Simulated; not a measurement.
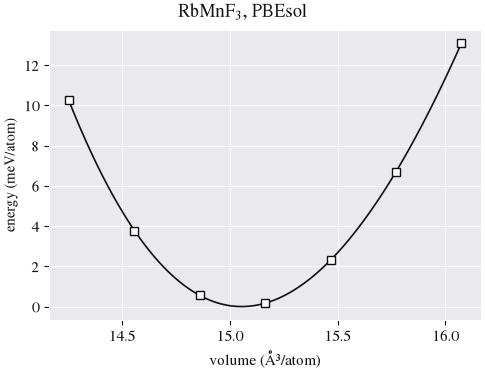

The figure shows the energy against volume for RbMnF₃, space group Pm-3m (No. 221).

The given structure:
```xyz
5
Lattice="4.2325 0.0000 0.0000 0.0000 4.2325 0.0000 0.0000 0.0000 4.2325" Properties=species:S:1:pos:R:3 pbc="T T T"
Rb    0.0000    0.0000    0.0000
Mn    2.1162    2.1162    2.1162
F     0.0000    2.1162    2.1162
F     2.1162    2.1162    0.0000
F     2.1162    0.0000    2.1162
```

How it was computed, with an electronic-structure code: plane-wave DFT, collinear spins; energies at scaled volumes of the given cell, shape and fractions fixed, counted from the fit's minimum, third-order Birch-Murnaghan fit. Level: PBEsol, collinear spin.

- k mesh: 6×6×6
- occupations: Fermi–Dirac
- smearing width: 0.05 eV
- potentials: built-in PAW
- wave cutoff: 420 eV
- density cutoff: 1680 eV

From this curve and the settings, what does the calculation give for the pressure at the same points?

The pressure falls from 4.32 GPa at volume 14.25 Å³/atom to −3.88 GPa at 16.07 Å³/atom, and changes sign near 15.06 Å³/atom.

```json
{"volume (Å³/atom)": "14.25", "pressure (GPa)": "4.32"}
{"volume (Å³/atom)": "14.56", "pressure (GPa)": "2.53"}
{"volume (Å³/atom)": "14.86", "pressure (GPa)": "0.93"}
{"volume (Å³/atom)": "15.16", "pressure (GPa)": "-0.48"}
{"volume (Å³/atom)": "15.47", "pressure (GPa)": "-1.75"}
{"volume (Å³/atom)": "15.77", "pressure (GPa)": "-2.87"}
{"volume (Å³/atom)": "16.07", "pressure (GPa)": "-3.88"}
```

Cost: a run of the PBEsol equation of state behind this (5 atoms in its input) needed 33 s on one thread of Intel Xeon at 2.3 GHz. The host was shared with other jobs. The program was a development build.
